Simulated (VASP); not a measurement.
**Geometry relaxation of LiTaO$_{3}$ (part 2 of 4)**

The same run, continued: LiTaO$_{3}$ (10 atoms in the cell); Kohn-Sham DFT of a periodic cell, PBEsol, VASP PAW PBE potentials, recommended, no spin polarisation (VASP 6.6.1); cutoff 600 eV, 6×6×6 k-mesh, Gaussian smearing of 0.03 eV. The structure derives from an entry of the Crystallography Open Database.

Geometry of the input (Å; fractional positions):
```
2.5770  1.4878  4.5943
-2.5770  1.4878  4.5943
0.0000  -2.9757  4.5943
Li 0.2808  0.2808  0.2808
Li 0.7808  0.7808  0.7808
Ta 0.0009  0.0009  0.0009
Ta 0.5009  0.5009  0.5009
O  0.1193  0.3637  0.7264
O  0.7264  0.1193  0.3637
O  0.3637  0.7264  0.1193
O  0.2264  0.8637  0.6193
O  0.8637  0.6193  0.2264
O  0.6193  0.2264  0.8637
```

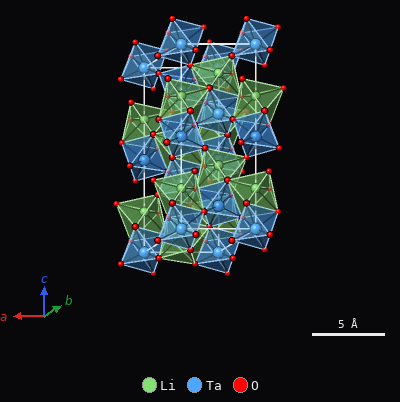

Fig. 1: The structure as given in the input (polyhedral view of the cell 3 times as large as that of the calculation, set on its symmetry axes, seen at an oblique angle; polyhedra are completed across the faces of the cell).

### Parts of OUTCAR, continued
```
   k-points           NKPTS =     32   k-points in BZ     NKDIM =     32   number of bands    NBANDS=     38
   number of dos      NEDOS =    301   number of ions     NIONS =     10
   total plane-waves  NPLWV = 110592
   dimension x,y,z NGX =    48 NGY =   48 NGZ =   48
   dimension x,y,z NGXF=    96 NGYF=   96 NGZF=   96
   ions per type =               2   2   6
   NGX,Y,Z   is equivalent  to a cutoff of  14.58, 14.58, 14.58 a.u.
   NGXF,Y,Z  is equivalent  to a cutoff of  29.16, 29.16, 29.16 a.u.
 SYSTEM =  unknown system
   PREC   = accura    normal or accurate (medium, high low for compatibility)
   ISTART =      0    job   : 0-new  1-cont  2-samecut
   ICHARG =      2    charge: 1-file 2-atom 10-const
   ISPIN  =      1    spin polarized calculation?
   LNONCOLLINEAR =      F non collinear calculations
   LSORBIT =      F    spin-orbit coupling
   LASPH  =      T    aspherical Exc in radial PAW
   ENCUT  =  600.0 eV  44.10 Ry    6.64 a.u.  10.93 10.93 10.93*2*pi/ulx,y,z
   NELM   =     80;   NELMIN=  2; NELMDL= -5     # of ELM steps
   EDIFF  = 0.1E-05   stopping-criterion for ELM
   LREAL  =      F    real-space projection
   EDIFFG = -.1E-01   stopping-criterion for IOM
   NSW    =     90    number of steps for IOM
   IBRION =      2    ionic relax: 0-MD 1-quasi-New 2-CG
   NFREE  =      1    steps in history (QN), initial steepest desc. (CG)
   ISIF   =      3    stress and relaxation
   ISYM   =      2    0-nonsym 1-usesym 2-fastsym
   POTIM  = 0.5000    time-step for ionic-motion
   TEBEG  =    0.0;   TEEND  =   0.0 temperature during run
   PSTRESS=    0.0 pullay stress
   NELECT =      64.0000    total number of electrons
   NUPDOWN=      -1.0000    fix difference up-down
   EMIN   =  10.00;   EMAX   =-10.00  energy-range for DOS
   EFERMI =   0.00;   METHOD = LEGACY
   ISMEAR =     0;   SIGMA  =   0.03  broadening in eV -4-tet -1-fermi 0-gaus
   EFERMI_NEDOS =   21; number of points for ismear=-14 and -15
   IALGO  =     38    algorithm
   IMIX   =      4    mixing-type and parameters
     AMIX     =   0.40;   BMIX     =  1.00
     AMIX_MAG =   1.60;   BMIX_MAG =  1.00
  volume/ion in A,a.u.               =      10.57        71.32
  Fermi-wavevector in a.u.,A,eV,Ry     =   1.385014  2.617297 26.099564  1.918264
  Thomas-Fermi vector in A             =   2.509464
   LORBIT       =      0    0 simple, 1 ext, 2 COOP (PROOUT), +10 PAW based schemes
   GGA     = PS    functional components
   LHFCALC =     F    Hartree Fock is set to
   AEXX    =    0.0000 exact exchange contribution
   IVDW    =     0    specifies the selected vdW correction
   LEPSILON=     F    determine dielectric tensor
   LRPA    =     F    only Hartree local field effects (RPA)
 conjugate gradient relaxation of ions
 non-spin polarized calculation
 Gauss-broadening in eV      SIGMA  =   0.03
  energy-cutoff  :      600.00
  volume of cell :      105.69
 maximum number of plane-waves:      3549
 NGX is ok and might be reduce to    48
   NGX = 21   NGY = 21   NGZ = 21

--------------------------------------- Ionic step        1  -------------------------------------------

 number of electron      64.0000002 magnetization

 Free energy of the ion-electron system (eV)
  ---------------------------------------------------
  ext. energy  EPLUGINS =         0.00000000
  ---------------------------------------------------
  free energy    TOTEN  =       -87.79372960 eV

  energy without entropy =      -87.79372960  energy(sigma->0) =      -87.79372960

------------------------ aborting loop because EDIFF is reached ----------------------------------------

  FORCE on cell =-STRESS in cart. coord.  units (eV):
  Direction    XX          YY          ZZ          XY          YZ          ZX
  --------------------------------------------------------------------------------------
  -------------------------------------------------------------------------------------
  Total        0.1157588      0.1157588     -0.0738768      0.0000000      0.0000000      0.0000000
  in kB        1.7547794      1.7547794     -1.1198936      0.0000000      0.0000000      0.0000000
  external PRESSURE =       0.7965551 kB  Pullay stress =       0.0000000 kB

 VOLUME and BASIS-vectors are now :
 -----------------------------------------------------------------------------
  energy-cutoff  :      600.00
  volume of cell :      105.69
      direct lattice vectors                 reciprocal lattice vectors
     2.577000000  1.487831644  4.594333333     0.194024059  0.112019843  0.072553145
    -2.577000000  1.487831644  4.594333333    -0.194024059  0.112019843  0.072553145
     0.000000000 -2.975663287  4.594333333     0.000000000 -0.224039685  0.072553145

 POSITION                                       TOTAL-FORCE (eV/Angst)
 -----------------------------------------------------------------------------------
      0.00000      0.00000      3.87027         0.000000      0.000000      0.061270
      0.00000      0.00000     10.76177         0.000000      0.000000      0.061270
      0.00000      0.00000      0.01240         0.000000     -0.000000     -0.267981
      0.00000      0.00000      6.90390         0.000000      0.000000     -0.267981
     -0.62990     -1.44303      5.55639        -0.058858      0.101342      0.068904
      1.56465      0.17601      5.55639        -0.058335     -0.101644      0.068904
     -0.93476      1.26702      5.55639         0.117194      0.000302      0.068904
     -1.64224     -0.22081      7.85355        -0.117194      0.000302      0.068904
      0.62990      1.53263      7.85355         0.058858      0.101342      0.068904
      1.01235     -1.31182      7.85355         0.058335     -0.101644      0.068904
 -----------------------------------------------------------------------------------
    total drift:                               -0.000000      0.000000      0.000375

  FREE ENERGIE OF THE ION-ELECTRON SYSTEM (eV)
  ---------------------------------------------------
  free  energy   TOTEN  =       -87.7937296030 eV

  energy  without entropy=      -87.7937296030  energy(sigma->0) =      -87.79372960

--------------------------------------- Ionic step        2  -------------------------------------------

 number of electron      64.0000000 magnetization

------------------------ aborting loop because EDIFF is reached ----------------------------------------

  FORCE on cell =-STRESS in cart. coord.  units (eV):
  Direction    XX          YY          ZZ          XY          YZ          ZX
  --------------------------------------------------------------------------------------
  -------------------------------------------------------------------------------------
  Total       -0.6180921     -0.6180921     -0.5621416      0.0000000      0.0000000     -0.0000000
  in kB       -9.3624966     -9.3624966     -8.5149911      0.0000000      0.0000000     -0.0000000
  external PRESSURE =      -9.0799948 kB  Pullay stress =       0.0000000 kB

 VOLUME and BASIS-vectors are now :
 -----------------------------------------------------------------------------
  energy-cutoff  :      600.00
  volume of cell :      105.77
      direct lattice vectors                 reciprocal lattice vectors
     2.578439128  1.488662525  4.592695907     0.193915767  0.111957320  0.072579012
    -2.578439128  1.488662525  4.592695907    -0.193915767  0.111957320  0.072579012
    -0.000000000 -2.977325050  4.592695907     0.000000000 -0.223914640  0.072579012

 POSITION                                       TOTAL-FORCE (eV/Angst)
 -----------------------------------------------------------------------------------
     -0.00000      0.00000      3.87184         0.000000     -0.000000      0.047426
     -0.00000      0.00000     10.76089         0.000000     -0.000000      0.047426
     -0.00000      0.00000     13.77756         0.000000      0.000000     -0.041475
     -0.00000      0.00000      6.88852         0.000000     -0.000000     -0.041475
     -0.63309     -1.43895      5.55773         0.003121     -0.058198     -0.001984
      1.56271      0.17120      5.55773         0.048840      0.031802     -0.001984
     -0.92962      1.26774      5.55773        -0.051962      0.026396     -0.001984
     -1.64882     -0.22092      7.85408         0.051962      0.026396     -0.001984
      0.63309      1.53838      7.85408        -0.003121     -0.058198     -0.001984
      1.01573     -1.31746      7.85408        -0.048840      0.031802     -0.001984
 -----------------------------------------------------------------------------------
    total drift:                               -0.000000     -0.000000      0.002679

  FREE ENERGIE OF THE ION-ELECTRON SYSTEM (eV)
  ---------------------------------------------------
  free  energy   TOTEN  =       -87.7994377124 eV

  energy  without entropy=      -87.7994377124  energy(sigma->0) =      -87.79943771

--------------------------------------- Ionic step        3  -------------------------------------------

 number of electron      64.0000000 magnetization

------------------------ aborting loop because EDIFF is reached ----------------------------------------

  FORCE on cell =-STRESS in cart. coord.  units (eV):
  Direction    XX          YY          ZZ          XY          YZ          ZX
  --------------------------------------------------------------------------------------
  -------------------------------------------------------------------------------------
  Total       -0.5716218     -0.5716218     -0.5346845      0.0000000      0.0000000      0.0000000
  in kB       -8.6590860     -8.6590860     -8.0995490      0.0000000      0.0000000      0.0000000
  external PRESSURE =      -8.4725736 kB  Pullay stress =       0.0000000 kB

 VOLUME and BASIS-vectors are now :
 -----------------------------------------------------------------------------
  energy-cutoff  :      600.00
  volume of cell :      105.77
      direct lattice vectors                 reciprocal lattice vectors
     2.578331266  1.488600250  4.592818632     0.193923879  0.111962004  0.072577073
    -2.578331266  1.488600250  4.592818632    -0.193923879  0.111962004  0.072577073
    -0.000000000 -2.977200501  4.592818632     0.000000000 -0.223924007  0.072577073

 POSITION                                       TOTAL-FORCE (eV/Angst)
 -----------------------------------------------------------------------------------
     -0.00000      0.00000      3.87172        -0.000000      0.000000      0.048405
     -0.00000      0.00000     10.76095        -0.000000      0.000000      0.048405
     -0.00000      0.00000      0.00045        -0.000000     -0.000000     -0.057391
     -0.00000      0.00000      6.88967        -0.000000      0.000000     -0.057391
     -0.63285     -1.43925      5.55763        -0.001262     -0.046390      0.002995
      1.56285      0.17156      5.55763         0.040806      0.022102      0.002995
     -0.93001      1.26769      5.55763        -0.039544      0.024288      0.002995
     -1.64833     -0.22091      7.85404         0.039544      0.024288      0.002995
      0.63285      1.53795      7.85404         0.001262     -0.046390      0.002995
      1.01548     -1.31704      7.85404        -0.040806      0.022102      0.002995
 -----------------------------------------------------------------------------------
    total drift:                                0.000000     -0.000000      0.005325

  FREE ENERGIE OF THE ION-ELECTRON SYSTEM (eV)
  ---------------------------------------------------
  free  energy   TOTEN  =       -87.7994769314 eV

  energy  without entropy=      -87.7994769314  energy(sigma->0) =      -87.79947693

[... ionic steps 4 to 11 ...]

--------------------------------------- Ionic step       12  -------------------------------------------

 number of electron      64.0000004 magnetization

------------------------ aborting loop because EDIFF is reached ----------------------------------------

  FORCE on cell =-STRESS in cart. coord.  units (eV):
  Direction    XX          YY          ZZ          XY          YZ          ZX
  --------------------------------------------------------------------------------------
  -------------------------------------------------------------------------------------
  Total        0.0966882      0.0966882     -0.0025180      0.0000000      0.0000000      0.0000000
  in kB        1.4750870      1.4750870     -0.0384144      0.0000000      0.0000000      0.0000000
  external PRESSURE =       0.9705866 kB  Pullay stress =       0.0000000 kB

 VOLUME and BASIS-vectors are now :
 -----------------------------------------------------------------------------
  energy-cutoff  :      600.00
  volume of cell :      105.02
      direct lattice vectors                 reciprocal lattice vectors
     2.569448446  1.483471752  4.591936698     0.194594292  0.112349067  0.072591012
    -2.569448446  1.483471752  4.591936698    -0.194594292  0.112349067  0.072591012
    -0.000000000 -2.966943504  4.591936698     0.000000000 -0.224698133  0.072591012

 POSITION                                       TOTAL-FORCE (eV/Angst)
 -----------------------------------------------------------------------------------
     -0.00000      0.00000      3.88766        -0.000000     -0.000000      0.011477
     -0.00000      0.00000     10.77557        -0.000000     -0.000000      0.011477
     -0.00000      0.00000     13.76627        -0.000000     -0.000000      0.001357
     -0.00000      0.00000      6.87836        -0.000000     -0.000000      0.001357
     -0.63968     -1.43685      5.55433        -0.000070      0.003778     -0.004278
      1.56419      0.16445      5.55433        -0.003236     -0.001950     -0.004278
     -0.92451      1.27240      5.55433         0.003307     -0.001828     -0.004278
     -1.64494     -0.21107      7.85030        -0.003307     -0.001828     -0.004278
      0.63968      1.53009      7.85030         0.000070      0.003778     -0.004278
      1.00526     -1.31902      7.85030         0.003236     -0.001950     -0.004278
 -----------------------------------------------------------------------------------
    total drift:                               -0.000000     -0.000000      0.005589

  FREE ENERGIE OF THE ION-ELECTRON SYSTEM (eV)
  ---------------------------------------------------
  free  energy   TOTEN  =       -87.8031285566 eV

  energy  without entropy=      -87.8031285566  energy(sigma->0) =      -87.80312856

--------------------------------------- Ionic step       13  -------------------------------------------

 number of electron      64.0000004 magnetization

------------------------ aborting loop because EDIFF is reached ----------------------------------------

  FORCE on cell =-STRESS in cart. coord.  units (eV):
  Direction    XX          YY          ZZ          XY          YZ          ZX
  --------------------------------------------------------------------------------------
  -------------------------------------------------------------------------------------
  Total        0.0808351      0.0808351     -0.0014116     -0.0000000      0.0000000      0.0000000
  in kB        1.2332672      1.2332672     -0.0215358     -0.0000000      0.0000000      0.0000000
  external PRESSURE =       0.8149996 kB  Pullay stress =       0.0000000 kB

 VOLUME and BASIS-vectors are now :
 -----------------------------------------------------------------------------
  energy-cutoff  :      600.00
  volume of cell :      105.02
      direct lattice vectors                 reciprocal lattice vectors
     2.569467953  1.483483014  4.591727399     0.194592814  0.112348214  0.072594321
    -2.569467953  1.483483014  4.591727399    -0.194592814  0.112348214  0.072594321
    -0.000000000 -2.966966029  4.591727399     0.000000000 -0.224696427  0.072594321

 POSITION                                       TOTAL-FORCE (eV/Angst)
```

Time and hardware: the PBEsol cell relaxation behind this (10 atoms in its input) took 13 min on 4 MPI ranks of Intel Xeon Platinum 8375C (Ice Lake). Command: `mpirun -np 4 vasp_std > vasp.out`. The host was shared with other jobs, which can slow a run.
